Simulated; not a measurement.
# Ga16HO24 (cell with a defect): what the fields show

The calculation's input:

```
crystal:
  lattice:
    - [-5.0576143766, -2.9200150218, 4.5408731704]
    - [5.0576143766, -2.9200150218, 4.5408731704]
    - [0.0, 5.8400300436, 4.5408731704]
  atoms:
    - { symbol: Ga, position: [0.8558438243, 0.8558438243, 0.8558438243] }
    - { symbol: Ga, position: [0.3558438243, 0.3558438243, 0.8558438243] }
    - { symbol: Ga, position: [0.3558438243, 0.8558438243, 0.3558438243] }
    - { symbol: Ga, position: [0.8558438243, 0.3558438243, 0.3558438243] }
    - { symbol: Ga, position: [0.6441561757, 0.6441561757, 0.6441561757] }
    - { symbol: Ga, position: [0.1441561757, 0.1441561757, 0.6441561757] }
    - { symbol: Ga, position: [0.1441561757, 0.6441561757, 0.1441561757] }
    - { symbol: Ga, position: [0.6441561757, 0.1441561757, 0.1441561757], spin: 0.143 }
    - { symbol: Ga, position: [0.1441561757, 0.1441561757, 0.1441561757] }
    - { symbol: Ga, position: [0.6441561757, 0.6441561757, 0.1441561757] }
    - { symbol: Ga, position: [0.6441561757, 0.1441561757, 0.6441561757] }
    - { symbol: Ga, position: [0.1441561757, 0.6441561757, 0.6441561757] }
    - { symbol: Ga, position: [0.3558438243, 0.3558438243, 0.3558438243], spin: 0.143 }
    - { symbol: Ga, position: [0.8558438243, 0.8558438243, 0.3558438243] }
    - { symbol: Ga, position: [0.8558438243, 0.3558438243, 0.8558438243] }
    - { symbol: Ga, position: [0.3558438243, 0.8558438243, 0.8558438243] }
    - { symbol: O, position: [0.25, 0.4015635506, 0.5984364494] }
    - { symbol: O, position: [0.75, 0.9015635506, 0.5984364494] }
    - { symbol: O, position: [0.75, 0.4015635506, 0.0984364493], spin: 0.143 }
    - { symbol: O, position: [0.25, 0.9015635506, 0.0984364494] }
    - { symbol: O, position: [0.4015635506, 0.5984364493, 0.25], spin: 0.143 }
    - { symbol: O, position: [0.9015635506, 0.0984364493, 0.25] }
    - { symbol: O, position: [0.9015635506, 0.5984364493, 0.75] }
    - { symbol: O, position: [0.4015635506, 0.0984364493, 0.75] }
    - { symbol: O, position: [0.5984364494, 0.25, 0.4015635506], spin: 0.143 }
    - { symbol: O, position: [0.0984364494, 0.75, 0.4015635506] }
    - { symbol: O, position: [0.0984364494, 0.25, 0.9015635506] }
    - { symbol: O, position: [0.5984364494, 0.75, 0.9015635506] }
    - { symbol: O, position: [0.75, 0.5984364494, 0.4015635506] }
    - { symbol: O, position: [0.25, 0.0984364493, 0.4015635506] }
    - { symbol: O, position: [0.25, 0.5984364494, 0.9015635506] }
    - { symbol: O, position: [0.75, 0.0984364493, 0.9015635506] }
    - { symbol: O, position: [0.4015635506, 0.75, 0.5984364493] }
    - { symbol: O, position: [0.9015635506, 0.25, 0.5984364493] }
    - { symbol: O, position: [0.9015635506, 0.75, 0.0984364493] }
    - { symbol: O, position: [0.4015635506, 0.25, 0.0984364493], spin: 0.143 }
    - { symbol: O, position: [0.5984364494, 0.4015635506, 0.75] }
    - { symbol: O, position: [0.0984364493, 0.9015635506, 0.75] }
    - { symbol: O, position: [0.0984364493, 0.4015635506, 0.25] }
    - { symbol: O, position: [0.5984364494, 0.9015635506, 0.25] }
    - { symbol: H, position: [0.5416666667, 0.375, 0.2083333333], spin: 0.143 }
  host:
    lattice:
      - [2.5288071883, 1.4600075109, 4.5408731704]
      - [-2.5288071883, 1.4600075109, 4.5408731704]
      - [0.0, -2.9200150218, 4.5408731704]
    atoms:
      - { symbol: Ga, position: [0.8558438243, 0.8558438243, 0.8558438243] }
      - { symbol: Ga, position: [0.6441561757, 0.6441561757, 0.6441561757] }
      - { symbol: Ga, position: [0.1441561757, 0.1441561757, 0.1441561757] }
      - { symbol: Ga, position: [0.3558438243, 0.3558438243, 0.3558438243] }
      - { symbol: O, position: [0.75, 0.4468728987, 0.0531271013] }
      - { symbol: O, position: [0.4468728987, 0.0531271013, 0.75] }
      - { symbol: O, position: [0.0531271013, 0.75, 0.4468728987] }
      - { symbol: O, position: [0.25, 0.5531271013, 0.9468728987] }
      - { symbol: O, position: [0.9468728987, 0.25, 0.5531271013] }
      - { symbol: O, position: [0.5531271013, 0.9468728987, 0.25] }
basis:
  ecutwfc: 420
  xc_grid: 2
kpoints:
  mp_grid: { grid: [2, 2, 2], shift: [0.5, 0.5, 0.5] }
hamiltonian:
  xc: pbe
scf:
  occupations: { method: gaussian, width: 0.01 }
output:
  forces: true
  stress: false
  eigenvalues: true
  populations: true
  charged_corrections:
    defect_position: [0.54166667, 0.375, 0.20833333]
    epsilon: [[14.0148, 0.0, 0.0], [0.0, 14.0148, 0.0], [0.0, 0.0, 21.0877]]
  write_density: true
  write_potential: true
  elf: true
  volumetric_format: npy
magnetization:
  spin_polarized: true
relax:
  adjacent_minimum: "off"
  f_tol: 0.025
  max_steps: 45
```

Run with:

```sh
dft run input.yaml --threads 4 --pin off --max-ram 10240MiB --backend cpu --events-out ev --progress --plain --runs-dir out
```

The fields are those of the run's last geometry, not of the input's.

Spin-polarised.

Level of theory: DFT PBE, scalar-relativistic, plane waves, PAW.

In a PAW calculation such maps are meaningful between the atoms, not at the nuclei.

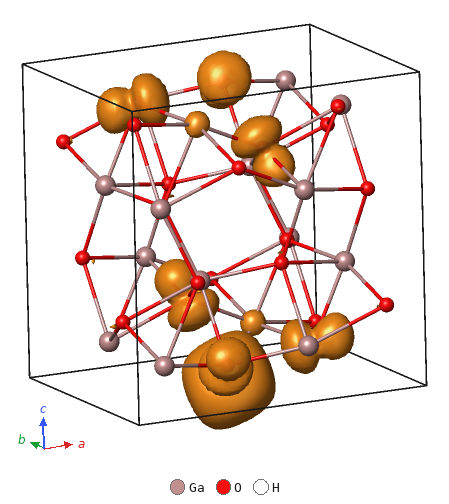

Figure 1. Isosurface of the spin density (up minus down) at +0.01 e/Å³ (orange), seen slightly off an axis. Sticks mark near contacts.

**Describe the spin distribution.**

The largest spin moments sit on H: +0.5 μB in one cell of 41 atoms, with smaller moments on other sites: O (up to +0.06 μB): with much of the spin spread outside that site. The cell of the calculation (41 atoms) carries 1.0 μB of net spin moment.

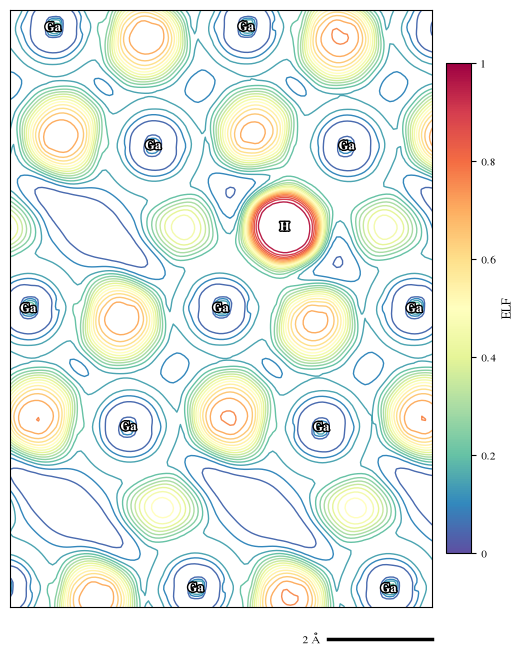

Figure 2. ELF on the (011̄) plane of the calculation cell.

**Describe what can be read from this map.**

The plane passes through Ga and H nuclei.
Atoms just off the plane (O, 0.8 Å away) can leave unmarked features too.
Ga–H (1.97 Å): the ELF climbs to about 1 towards the hydrogen.

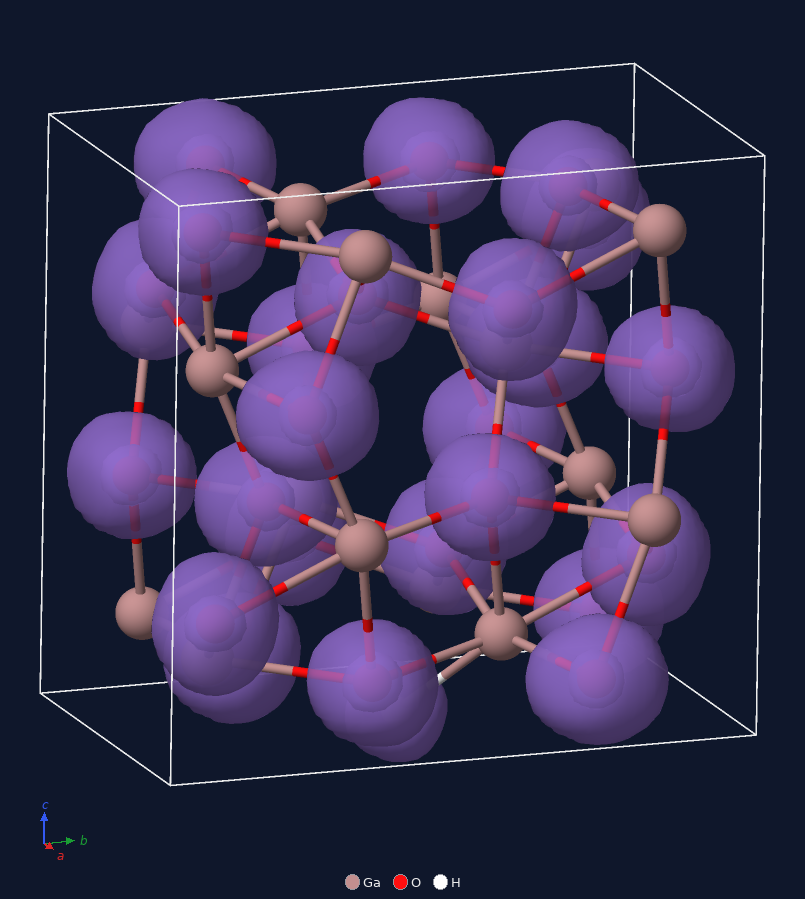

Figure 3. Isosurface of the ELF at 0.7 (purple), seen slightly off an axis. Only the valence region is drawn (cores and ρ < 0.01 e/Å³ removed). Sticks mark near contacts.

**Where are the electrons localised?**

At this value the surface marks out one region around a hydrogen nucleus and 24 regions wrapped around O (the valence shell of each), counted in one cell of 41 atoms. Regions shared between cells count once.


Ga–O (1.95 Å): the ELF peaks at about 0.85 in the valence shell of O, 0.6 Å from its nucleus, and is about 0.35 at the midpoint.

**Does the calculation make it a metal, or give it a gap?**

It is gapped, with a Kohn–Sham gap of 1.5 eV on the k-point mesh (the band edges may lie off the mesh, which would make the gap smaller).

The PBE relaxation behind this (41 atoms in its input) took 5.2 min of wall time on 4 threads of Intel Xeon Platinum 8488C (Sapphire Rapids), with a peak memory of 2.1 GiB. The machine was shared, so the time is rough. The program was a development build.
